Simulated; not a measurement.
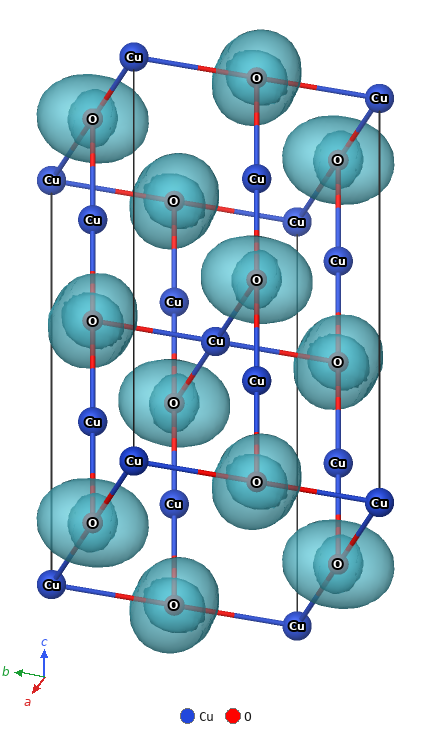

The picture shows: Cu3O2. Isosurface of the ELF at 0.75 (cyan), seen at an oblique angle. Core shells and regions of very low density are left out. Sticks mark near contacts.

Space group I4/mmm; a cell that goes back to a database of computed crystals (as listed there, or changed since), not necessarily the ambient phase; computed without spin polarisation.

Computed with DFT PBE, scalar-relativistic, plane waves, PAW.

Core electrons are frozen (PAW), and the valence fields are smoothed inside the atomic spheres.

Input

```
crystal:
  lattice:
    - [-2.0333558518, 2.0333558518, 3.6697948022]
    - [2.0333558518, -2.0333558518, 3.6697948022]
    - [2.0333558518, 2.0333558518, -3.6697948022]
  atoms:
    - { symbol: Cu, position: [0.25, 0.75, 0.5] }
    - { symbol: Cu, position: [0.75, 0.25, 0.5] }
    - { symbol: Cu, position: [0.0, 0.0, 0.0] }
    - { symbol: O, position: [0.0, 0.5, 0.5] }
    - { symbol: O, position: [0.5, 0.0, 0.5] }
basis:
  ecutwfc: 420
kpoints:
  mp_grid: { grid: [18, 18, 18] }
hamiltonian:
  xc: pbe
scf:
  occupations: { method: gaussian, width: 0.15 }
output:
  forces: true
  stress: true
  eigenvalues: true
  write_density: true
  write_potential: true
  elf: true
  volumetric_format: npy
```

Command:

```sh
dft run input.yaml --threads 1 --pin off --max-ram 2560MiB --backend cpu --events-out ev --progress --plain --runs-dir out
```

Below, planes, directions and counts refer to the conventional cell (a = 4.07 Å, b = 4.07 Å, c = 7.34 Å, α = 90.00°, β = 90.00°, γ = 90.00°).

Identify the bonds, lone pairs and shells in this picture.

The ELF exceeds this value in four regions wrapped around O (the valence shell of each), counted in one cell of 10 atoms. Any copies at cell faces, edges or corners count once. Along the contacts the grid gives the following. Cu–O (1.83 Å): the ELF peaks at about 0.80 in the valence shell of O, 0.6 Å from its nucleus, and is about 0.20 at the midpoint (no shared electron pair shows on this line). Cu–O (2.03 Å): the ELF peaks at about 0.80 in the valence shell of O, 0.6 Å from its nucleus, and is about 0.20 at the midpoint (no shared electron pair shows on this line).

Does the calculation give a band gap?

It has no gap at the Fermi level in this calculation; for some compounds with open d or f shells that is a failure of the functional, or of the magnetic order tried, and not a property.

Timing: the PBE single point behind this (5 atoms in its input) took 85 s of wall time on one thread of Arm Neoverse V2, with a peak memory of 0.95 GiB. The host was shared with other jobs. The program was a development build.
